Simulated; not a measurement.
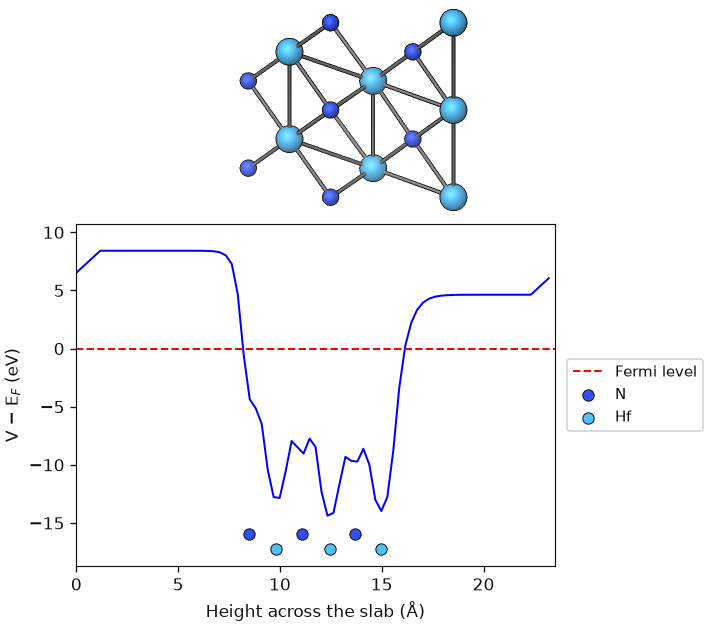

Plane-averaged electrostatic potential energy of an electron across the slab; circles at the bottom mark the heights of the atoms (positions after relaxation). The structure is drawn too.

The input:

```
crystal:
  lattice:
    - [3.1830776028, 0.0, 0.0]
    - [-1.5915388014, 2.7566260662, 0.0]
    - [0.0, 0.0, 23.4974299488]
  atoms:
    - { symbol: "N", position: [0.3333333333, 0.6666666667, 0.3617416891] }
    - { symbol: Hf, position: [0.6666666667, 0.3333333333, 0.4170450135] }
    - { symbol: "N", position: [0.0, 0.0, 0.4723483378] }
    - { symbol: Hf, position: [0.3333333333, 0.6666666667, 0.5276516622] }
    - { symbol: "N", position: [0.6666666667, 0.3333333333, 0.5829549865] }
    - { symbol: Hf, position: [0.0, 0.0, 0.6382583109] }
basis:
  ecutwfc: 420
kpoints:
  mp_grid: { grid: [9, 9, 1] }
hamiltonian:
  xc: pbesol
scf:
  occupations: { method: gaussian, width: 0.1 }
output:
  forces: true
  eigenvalues: true
relax:
  adjacent_minimum: "off"
  f_tol: 0.03
  max_steps: 70
  constraints: [{ sites: [0, 1, 2] }]
efield:
  axis: 3
  dipole_correction: true
```

Read off the work function of each face.

The work function is 4.63 eV at the right face and 8.42 eV at the left.

Do the two faces differ, and what does that say about the slab's dipole?

The vacuum level is 3.78 eV higher at the left than at the right, so the slab carries a dipole along its normal; the ramp in the vacuum, at or near the edge of the plot, is the dipole correction that keeps each side flat.

How thick are slab and vacuum?

The outermost atoms are 6.5 Å apart, which leaves 17.0 Å of vacuum in a cell 23.5 Å high.

The electron count is odd and the run has no spin polarisation, so a magnetic state may lie lower. Spin-orbit coupling is left out, which matters for Hf.

Cost: a run of the PBEsol relaxation behind this (6 atoms in its input) needed 46 s of wall time on one thread of Intel Xeon Platinum 8488C (Sapphire Rapids), with a peak memory of 0.52 GiB. Command: `dft run input.yaml --threads 1 --pin off --max-ram 2560MiB --backend cpu --events-out ev --progress --plain --runs-dir out`. The host was shared, and the program was a development build.
